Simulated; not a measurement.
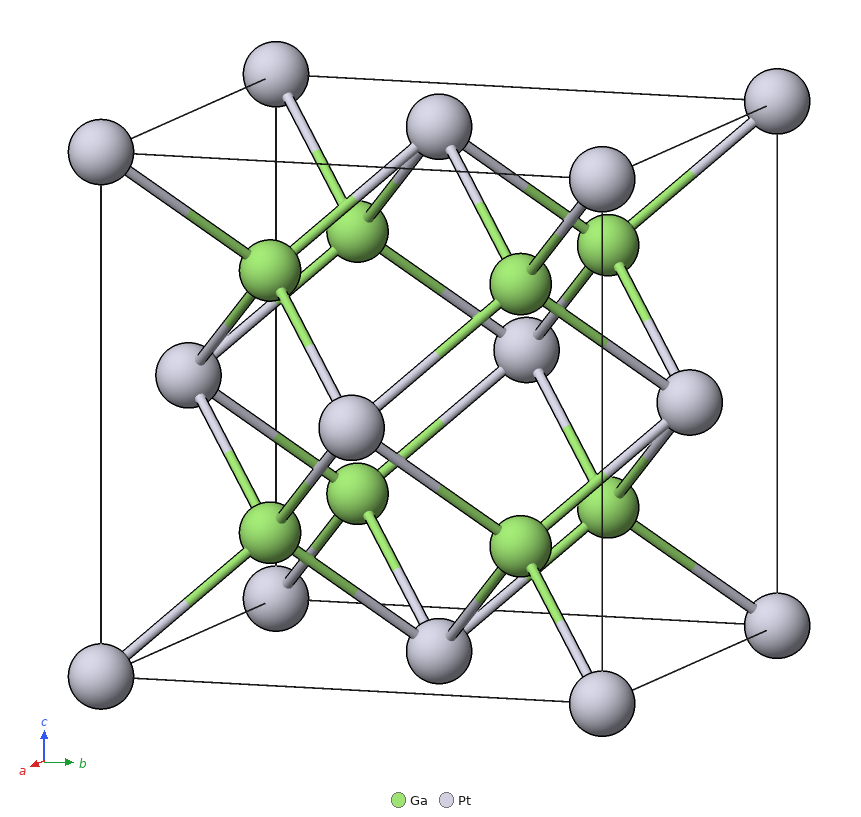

Ball-and-stick model, viewed slightly off an axis. The edges of the conventional unit cell are marked.

Ga₂Pt, space group Fm-3m (No. 225), a = 6.01 Å, b = 6.01 Å, c = 6.01 Å, α = 90.00°, β = 90.00°, γ = 90.00°.

Computed with DFT PBE, scalar-relativistic, plane waves, PAW. Settings: an energy cutoff of 420 eV, k-points about 0.23 Å⁻¹ apart, Gaussian smearing of 0.05 eV, no spin polarisation.

**Is it conducting or gapped at this level?**

No gap: in this calculation bands cross the Fermi level.

**Which way would the volume go on relaxing?**

The computed pressure is 0.0 GPa, close to zero.

The initial geometry was a structure as deposited in the Crystallography Open Database. The cell was then set to another volume. It was run through an electronic-structure code as a DFT input.

The PBE single point behind this (3 atoms in its input) needed 0.94 s on 8 threads of Arm Neoverse N1, with a peak memory of 0.46 GiB. The host was shared, so the time is rough. The program was a development build.
